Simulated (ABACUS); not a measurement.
Run report: Tb, single-point calculation at one volume of an equation of state (part 2 of 2)

Continued. System: Tb (Im-3m, 1 atom in the cell). Method: Kohn-Sham DFT of a periodic cell, PBE, PseudoDojo NC SR 0.4.1 PBE standard, lanthanides 3+ (f in core), spin-polarised (ABACUS 3.10.1); cutoff 680.28 eV, 9×9×9 k-mesh, fermi-dirac of 0.05 eV, collinear spins. The structure derives from an entry of the Crystallography Open Database. It belongs to a series of runs on one base structure; here: volume scaled by 0.98.

Geometry of the input (Å; fractional positions):
```
-1.9965  1.9965  1.9965
1.9965  -1.9965  1.9965
1.9965  1.9965  -1.9965
Tb 0.0000  0.0000  0.0000
```

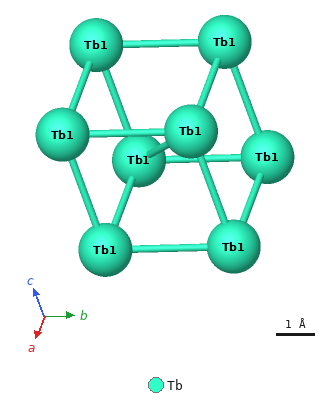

Figure 1. The structure (ball-and-stick view of the cell of the calculation, seen at an oblique angle; atoms are numbered from 1 in the order of the input).

What the program printed, continued
```
----------------------------------------------------------

 PW ALGORITHM --------------- ION=   1  ELEC=   6--------------------------------
          total magnetism (Bohr mag/cell) = 0.309184622062
       absolute magnetism (Bohr mag/cell) = 0.309187651187
                        nelec for spin up = 5.65459231103
                      nelec for spin down = 5.34540768897

 Density error is 3.75439593416e-07
                          Error Threshold = 7.30140541958e-08
----------------------------------------------------------
     Energy           Rydberg                 eV
----------------------------------------------------------
 E_KohnSham     -85.2852415456       -1160.3652403268
 E_Harris       -85.2861673752       -1160.3778368844
 E_Fermi        0.7750963946         10.5457274654
----------------------------------------------------------

 PW ALGORITHM --------------- ION=   1  ELEC=   7--------------------------------
          total magnetism (Bohr mag/cell) = 0.299245947509
       absolute magnetism (Bohr mag/cell) = 0.29924793957
                        nelec for spin up = 5.64962297375
                      nelec for spin down = 5.35037702625

 Density error is 1.66841897979e-07
                          Error Threshold = 3.41308721287e-09
----------------------------------------------------------
     Energy           Rydberg                 eV
----------------------------------------------------------
 E_KohnSham     -85.2852298598       -1160.3650813334
 E_Harris       -85.2854084549       -1160.3675112435
 E_Fermi        0.7750332711         10.5448686261
----------------------------------------------------------

 PW ALGORITHM --------------- ION=   1  ELEC=   8--------------------------------
          total magnetism (Bohr mag/cell) = 0.262848582938
       absolute magnetism (Bohr mag/cell) = 0.262850123997
                        nelec for spin up = 5.63142429147
                      nelec for spin down = 5.36857570853

 Density error is 7.89042223707e-08
                          Error Threshold = 1.51674452708e-09
----------------------------------------------------------
     Energy           Rydberg                 eV
----------------------------------------------------------
 E_KohnSham     -85.2852424954       -1160.3652532493
 E_Harris       -85.2847890645       -1160.3590840046
 E_Fermi        0.7748492210         10.5423644960
----------------------------------------------------------

 PW ALGORITHM --------------- ION=   1  ELEC=   9--------------------------------
          total magnetism (Bohr mag/cell) = 0.235562720697
       absolute magnetism (Bohr mag/cell) = 0.235564117819
                        nelec for spin up = 5.61778136035
                      nelec for spin down = 5.38221863965

 Density error is 5.73960968232e-08
                          Error Threshold = 7.17311112461e-10
----------------------------------------------------------
     Energy           Rydberg                 eV
----------------------------------------------------------
 E_KohnSham     -85.2852536773       -1160.3654053862
 E_Harris       -85.2850834034       -1160.3630886918
 E_Fermi        0.7747309386         10.5407551816
----------------------------------------------------------

 PW ALGORITHM --------------- ION=   1  ELEC=  10--------------------------------
          total magnetism (Bohr mag/cell) = 0.230829125702
       absolute magnetism (Bohr mag/cell) = 0.230830522808
                        nelec for spin up = 5.61541456285
                      nelec for spin down = 5.38458543715

 Density error is 5.41282757144e-08
                          Error Threshold = 5.21782698393e-10
----------------------------------------------------------
     Energy           Rydberg                 eV
----------------------------------------------------------
 E_KohnSham     -85.2849246715       -1160.3609290327
 E_Harris       -85.2847861850       -1160.3590448279
 E_Fermi        0.7747105208         10.5404773830
----------------------------------------------------------

 PW ALGORITHM --------------- ION=   1  ELEC=  11--------------------------------
          total magnetism (Bohr mag/cell) = 0.0769724724169
       absolute magnetism (Bohr mag/cell) = 0.0769729379826
                        nelec for spin up = 5.53848623621
                      nelec for spin down = 5.46151376379

 Density error is 1.6774725759e-07
                          Error Threshold = 4.92075233767e-10
----------------------------------------------------------
     Energy           Rydberg                 eV
----------------------------------------------------------
 E_KohnSham     -85.2851976258       -1160.3646427668
 E_Harris       -85.2841405940       -1160.3502611112
 E_Fermi        0.7742009833         10.5335447703
----------------------------------------------------------

 PW ALGORITHM --------------- ION=   1  ELEC=  12--------------------------------
          total magnetism (Bohr mag/cell) = 0.144169963847
       absolute magnetism (Bohr mag/cell) = 0.144170964645
                        nelec for spin up = 5.57208498192
                      nelec for spin down = 5.42791501808

 Density error is 5.10807681599e-08
                          Error Threshold = 4.92075233767e-10
----------------------------------------------------------
     Energy           Rydberg                 eV
----------------------------------------------------------
 E_KohnSham     -85.2851983663       -1160.3646528424
 E_Harris       -85.2856985128       -1160.3714576848
 E_Fermi        0.7743912757         10.5361338315
----------------------------------------------------------

 PW ALGORITHM --------------- ION=   1  ELEC=  13--------------------------------
          total magnetism (Bohr mag/cell) = 0.0747493472006
       absolute magnetism (Bohr mag/cell) = 0.0747498480791
                        nelec for spin up = 5.5373746736
                      nelec for spin down = 5.4626253264

 Density error is 3.44623229086e-08
                          Error Threshold = 4.64370619635e-10
----------------------------------------------------------
     Energy           Rydberg                 eV
----------------------------------------------------------
 E_KohnSham     -85.2851429553       -1160.3638989370
 E_Harris       -85.2847811035       -1160.3589756907
 E_Fermi        0.7742084020         10.5336457073
----------------------------------------------------------

 PW ALGORITHM --------------- ION=   1  ELEC=  14--------------------------------
          total magnetism (Bohr mag/cell) = -0.0190380773565
       absolute magnetism (Bohr mag/cell) = 0.0190382801335
                        nelec for spin up = 5.49048096132
                      nelec for spin down = 5.50951903868

 Density error is 2.05836680258e-07
                          Error Threshold = 3.13293844624e-10
----------------------------------------------------------
     Energy           Rydberg                 eV
----------------------------------------------------------
 E_KohnSham     -85.2852512278       -1160.3653720601
 E_Harris       -85.2841638738       -1160.3505778491
 E_Fermi        0.7741328507         10.5326177780
----------------------------------------------------------

 PW ALGORITHM --------------- ION=   1  ELEC=  15--------------------------------
          total magnetism (Bohr mag/cell) = 0.0171050164832
       absolute magnetism (Bohr mag/cell) = 0.0171051478346
                        nelec for spin up = 5.50855250824
                      nelec for spin down = 5.49144749176

 Density error is 5.38169513629e-08
                          Error Threshold = 3.13293844624e-10
----------------------------------------------------------
     Energy           Rydberg                 eV
----------------------------------------------------------
 E_KohnSham     -85.2852633794       -1160.3655373911
 E_Harris       -85.2858749172       -1160.3738577886
 E_Fermi        0.7741627349         10.5330243742
----------------------------------------------------------

 PW ALGORITHM --------------- ION=   1  ELEC=  16--------------------------------
          total magnetism (Bohr mag/cell) = -0.0048146779464
       absolute magnetism (Bohr mag/cell) = 0.00481482476522
                        nelec for spin up = 5.49759266103
                      nelec for spin down = 5.50240733897

 Density error is 1.71752187002e-08
                          Error Threshold = 3.13293844624e-10
----------------------------------------------------------
     Energy           Rydberg                 eV
----------------------------------------------------------
 E_KohnSham     -85.2852703081       -1160.3656316609
 E_Harris       -85.2849509410       -1160.3612864486
 E_Fermi        0.7741425918         10.5327503131
----------------------------------------------------------

 PW ALGORITHM --------------- ION=   1  ELEC=  17--------------------------------
          total magnetism (Bohr mag/cell) = -0.00231576635245
       absolute magnetism (Bohr mag/cell) = 0.00231576914443
                        nelec for spin up = 5.49884211682
                      nelec for spin down = 5.50115788318

 Density error is 8.96627215413e-09
                          Error Threshold = 1.5613835182e-10
----------------------------------------------------------
     Energy           Rydberg                 eV
----------------------------------------------------------
 E_KohnSham     -85.2852703987       -1160.3656328936
 E_KS(sigma->0) -85.2844644594       -1160.3546675263
 E_Harris       -85.2850344773       -1160.3624230176
 E_band         -8.5358061415        -116.1356005473
 E_one_elec     -16.7165807506       -227.4407492859
 E_Hartree      11.3270551674        154.1124918376
 E_xc           -21.5368574768       -293.0239786988
 E_Ewald        -58.3572754600       -793.9914660117
 E_entropy(-TS) -0.0016118787        -0.0219307347
 E_descf        0.0000000000         0.0000000000
 E_exx          0.0000000000         0.0000000000
 E_Fermi        0.7741437807         10.5327664882
----------------------------------------------------------

 charge density convergence is achieved
 final etot is -1160.3656329 eV
 EFERMI = 10.532766488 eV

 STATE ENERGY(eV) AND OCCUPATIONS    NSPIN == 2
SPIN UP :
 1/9 kpoint (Cartesian) = 0.0000 0.0000 0.0000 (1289 pws)
       1       -35.4451     0.00137174
       2       -11.8056     0.00137174
       3       -11.8056     0.00137174
       4       -11.8056     0.00137174
       5        5.50053     0.00137174
       6        12.2493    1.69076e-18
       7        12.2493    1.69076e-18
       8        12.2493    1.69076e-18
       9        14.4577    1.11169e-37
      10        14.4577    1.11169e-37

 2/9 kpoint (Cartesian) = 0.027826 -0.027826 0.0000 (1288 pws)
       1       -35.4370      0.0164609
       2       -11.8979      0.0164609
       3       -11.8341      0.0164609
       4       -11.8061      0.0164609
       5        5.86034      0.0164609
       6        11.9905    3.58433e-15
       7        12.1121    3.14898e-16
       8        12.6169    1.30048e-20
       9        14.1055    1.52933e-33
      10        14.4562    1.37509e-36

 3/9 kpoint (Cartesian) = 0.055653 -0.055653 0.0000 (1296 pws)
       1       -35.4165      0.0164609
       2       -12.1238      0.0164609
       3       -11.9052      0.0164609
       4       -11.8075      0.0164609
       5        6.80090      0.0164609
       6        11.4309    2.60247e-10
       7        11.5488    2.46283e-11
       8        13.6792    7.70410e-30
       9        14.0040    1.16322e-32
      10        14.5350    2.83831e-37

 4/9 kpoint (Cartesian) = 0.083479 -0.083479 0.0000 (1280 pws)
       1       -35.3930      0.0164609
       2       -12.3683      0.0164609
       3       -11.9845      0.0164609
       4       -11.8091      0.0164609
       5        7.82577      0.0164609
       6        10.9053    9.55271e-06
       7        11.2015    2.55694e-08
       8        14.3254    1.87984e-35
       9        14.7985    1.45991e-39
      10        15.2897    7.91304e-44

 5/9 kpoint (Cartesian) = 0.11131 -0.11131 0.0000 (1274 pws)
       1       -35.3776      0.0164609
       2       -12.5215      0.0164609
       3       -12.0354      0.0164609
       4       -11.8102      0.0164609
       5        8.25127      0.0164609
       6        10.6056     0.00311025
       7        11.6759    1.93902e-12
       8        14.4212    2.76670e-36
       9        15.1375    1.66195e-42
      10        16.9579    2.55903e-58

 6/9 kpoint (Cartesian) = 0.055653 -0.027826 -0.027826 (1299 pws)
       1       -35.4227      0.0329218
       2       -12.0532      0.0329218
       3       -11.8669      0.0329218
       4       -11.8279      0.0329218
       5        6.52058      0.0329218
       6        11.6473    6.87292e-12
       7        11.6572    5.63243e-12
       8        13.3797    6.15886e-27
       9        13.7638    2.83747e-30
      10        14.6599    4.66985e-38

[... levels at 12 further k points ...]

------------------------------------------------------------------------------------------
 TOTAL-FORCE (eV/Angstrom)
------------------------------------------------------------------------------------------
                       Tb1         0.0000000000         0.0000000000         0.0000000000
------------------------------------------------------------------------------------------

----------------------------------------------------------------
 TOTAL-STRESS (KBAR)
----------------------------------------------------------------
         2.3600392163        -0.0000000000        -0.0000000000
        -0.0000000000         2.3600392163         0.0000000000
         0.0000000000         0.0000000000         2.3600392163
----------------------------------------------------------------
 TOTAL-PRESSURE: 2.360039 KBAR

 --------------------------------------------
 !FINAL_ETOT_IS -1160.3656328936308455 eV
 --------------------------------------------
```

Standard output
```
ABACUS v3.10.1

               Atomic-orbital Based Ab-initio Computation at UStc

 UNIFORM GRID DIM        : 30 * 30 * 30
 UNIFORM GRID DIM(BIG)   : 30 * 30 * 30
 ---------------------------------------------------------
 Self-consistent calculations for electrons
 ---------------------------------------------------------
 SPIN    KPOINTS         PROCESSORS  THREADS
 2       70              4           4
 ---------------------------------------------------------
 Use plane wave basis
 ---------------------------------------------------------
 ELEMENT NATOM       XC
 Tb      1
 ---------------------------------------------------------
 Initial plane wave basis and FFT box
 ---------------------------------------------------------
 -------------------------------------------
 SELF-CONSISTENT :
 -------------------------------------------
 START CHARGE      : atomic
 ITER      TMAG       AMAG        ETOT/eV          EDIFF/eV         DRHO
 DA1      5.10e-01   5.10e-01  -1.16033028e+03   0.00000000e+00   7.9099e-03
 DA2      4.21e-01   4.21e-01  -1.16036243e+03  -3.21524532e-02   2.5216e-03
 DA3      4.16e-01   4.16e-01  -1.16036322e+03  -7.82628459e-04   6.7878e-04
 DA4      3.64e-01   3.64e-01  -1.16036488e+03  -1.66133576e-03   3.0899e-05
 DA5      3.37e-01   3.37e-01  -1.16036505e+03  -1.70579517e-04   8.0315e-06
 DA6      3.09e-01   3.09e-01  -1.16036524e+03  -1.92786509e-04   3.7544e-07
 DA7      2.99e-01   2.99e-01  -1.16036508e+03   1.58993394e-04   1.6684e-07
 DA8      2.63e-01   2.63e-01  -1.16036525e+03  -1.71915897e-04   7.8904e-08
 DA9      2.36e-01   2.36e-01  -1.16036541e+03  -1.52136852e-04   5.7396e-08
 DA10     2.31e-01   2.31e-01  -1.16036093e+03   4.47635347e-03   5.4128e-08
 DA11     7.70e-02   7.70e-02  -1.16036464e+03  -3.71373412e-03   1.6775e-07
 DA12     1.44e-01   1.44e-01  -1.16036465e+03  -1.00755832e-05   5.1081e-08
 DA13     7.47e-02   7.47e-02  -1.16036390e+03   7.53905394e-04   3.4462e-08
 DA14    -1.90e-02   1.90e-02  -1.16036537e+03  -1.47312306e-03   2.0584e-07
 DA15     1.71e-02   1.71e-02  -1.16036554e+03  -1.65331070e-04   5.3817e-08
 DA16    -4.81e-03   4.81e-03  -1.16036563e+03  -9.42697251e-05   1.7175e-08
 DA17    -2.32e-03   2.32e-03  -1.16036563e+03  -1.23277790e-06   8.9663e-09
----------------------------------------------------------------
 TOTAL-STRESS (KBAR)
----------------------------------------------------------------
         2.3600392163        -0.0000000000        -0.0000000000
        -0.0000000000         2.3600392163         0.0000000000
         0.0000000000         0.0000000000         2.3600392163
----------------------------------------------------------------
 TOTAL-PRESSURE: 2.360039 KBAR
```

Summary

```tsv
quantity	value
outcome	converged
space group (tolerance 0.01 Å)	Im-3m (229)
electrons treated	11
free energy	−1160.3656 eV
Fermi energy	10.533 eV
gap on the k-point mesh	none (metallic)
net moment of the cell	0.00 μB
integrated absolute moment	0.00 μB
pressure	0.24 GPa
largest force (length of the vector)	under 0.001 eV/Å
```

Notes

Points of doubt noted for this run: f electrons in core.

Hardware used: 4 MPI ranks of Intel Xeon 6975P-C (Granite Rapids). The host was shared with other jobs.
